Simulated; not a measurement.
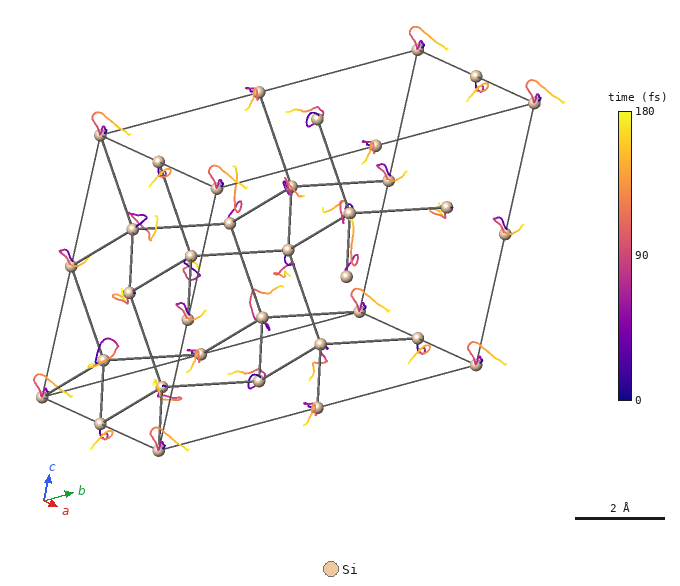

First-principles dynamics of a 16-atom cell of Si (set up in Fd-3m), 180 fs long. The cell was cut from the crystal with space group Fd-3m. Lines trace each atom's path, coloured by time; spheres stand at the starting positions. Seen slightly off an axis in the reduced simulation cell.

Theory: DFT PBE, scalar-relativistic, plane waves, PAW. Settings: plane-wave cutoff 420 eV; k-point mesh 2 × 2 × 2; Fermi-Dirac smearing 0.24 eV; Langevin thermostat (NVT); set temperature 2800 K; time step 1.5 fs; friction 0.02 per fs.

> Describe the motion.

Root-mean-square distances from the starting positions over the second half, with the common drift of all atoms taken out: Si 0.56 Å. Against the typical shortest distance between atoms in the first frame, about 2.3 Å these are large excursions, but over 180 fs one can't yet tell strong vibration from the start of diffusion. Bond changes: 2 Si–Si bonds break between 114 fs and 160 fs; 3 Si–Si bonds form between 159 fs and 168 fs.

Limits of the set-up: the k-point mesh is coarse for a cell with partly filled bands.

The run took 11 min on 1 thread of Arm Neoverse V1 (shared host), peak memory 0.62 GiB.
